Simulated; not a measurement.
System: Al₂O₃, space group C2/c (No. 15).

Input file:
```
crystal:
  lattice:
    - [4.382408955, -2.866769662, 0.0329190059]
    - [4.382408955, 2.866769662, 0.0329190059]
    - [-2.1288273959, 0.0, 4.6359024516]
  atoms:
    - { symbol: Al, position: [0.0737111876, 0.2562927056, 0.5799341053] }
    - { symbol: Al, position: [0.9262888124, 0.7437072944, 0.4200658947] }
    - { symbol: Al, position: [0.2562927056, 0.0737111876, 0.0799341053] }
    - { symbol: Al, position: [0.7437072944, 0.9262888124, 0.9200658947] }
    - { symbol: O, position: [0.1763324949, 0.3947780502, 0.3490686434] }
    - { symbol: O, position: [0.042208726, 0.957791274, 0.25] }
    - { symbol: O, position: [0.6052219498, 0.8236675051, 0.1509313566] }
    - { symbol: O, position: [0.8236675051, 0.6052219498, 0.6509313566] }
    - { symbol: O, position: [0.957791274, 0.042208726, 0.75] }
    - { symbol: O, position: [0.3947780502, 0.1763324949, 0.8490686434] }
kpoints:
  mp_grid: { grid: [4, 4, 4] }
hamiltonian:
  xc: pbesol
scf:
  occupations: { method: fixed }
phonons:
  method: dfpt
  dielectric: true
  qpoints: [[0, 0, 0]]
  rigid_motions: translations
```

Command:
```bash
dft run input.yaml --threads 4 --pin off --max-ram 6451MiB --backend cpu --events-out ev --progress --plain --runs-dir out
```

Method: perturbation theory at the zone centre of a relaxed insulator, optical modes (intensities summed over a level), dielectric tensors and Born charges, a negative frequency is imaginary, spin-unpolarised plane waves. Level: PBEsol.

- periodic directions: 3
- potentials: PAW
- wave cutoff: 420 eV
- k mesh: 4×4×4

Describe the result: the infrared spectrum of the zone-centre phonons.

The strongest infrared line is at 819.4 cm⁻¹, followed by 466.8 (95 % of it), 643.0 (85 % of it) and 378.4 (47 % of it).

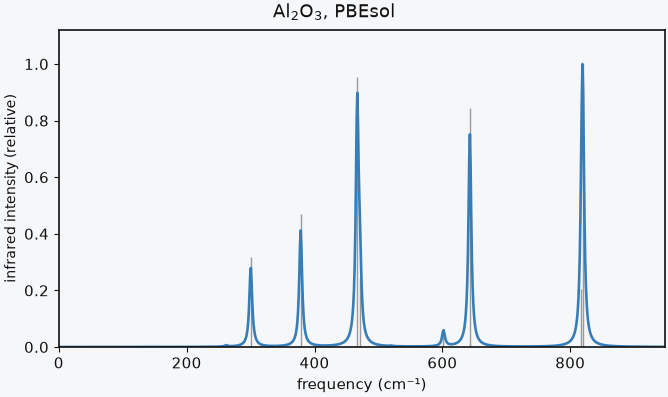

Lines are broadened by Lorentzians of 5.4 cm⁻¹ full width; the spectrum is scaled to its strongest line. These are zero-field (TO) frequencies; inactive modes don't show.

Timing: the PBEsol phonon run behind this took 63 s of wall time on 4 threads of Arm Neoverse V2, with a peak memory of 1 GiB. The host was shared with other jobs. The program was a development build.
